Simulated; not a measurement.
Here is a crystal structure:

```
Ta
1.0
     3.01383    0.00000    0.00000
    -1.50692    2.61005    0.00000
     0.00000    0.00000    7.16307
Ta
3
Direct
  0.00000 0.00000 0.00000
  0.66667 0.33333 0.33333
  0.33333 0.66667 0.66667
```

> Characterise the structure given above.

The element is tantalum. The structure has R-3m (No. 166) symmetry and a rhombohedral (trigonal R) lattice. The cell holds three atoms. Each Ta has twelve Ta in a cuboctahedral arrangement at 2.95 to 3.01 Å. The bonds build a three-dimensional framework.

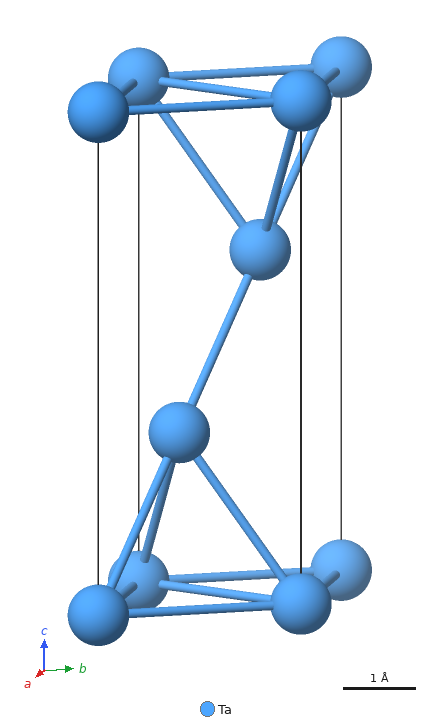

An orthographic ball-and-stick view of the structure, slightly off an axis. The conventional unit cell is drawn as a box. Colours: tantalum blue.

The initial geometry was a structure as deposited in the Crystallography Open Database. The cell was then strained or its atoms displaced on purpose. A calculation with the program used it as input.

Cost: the run behind this took 47 s on one thread of Arm Neoverse V1, with a peak memory of 0.57 GiB. The host was shared, so the time is rough. The program was a development build.
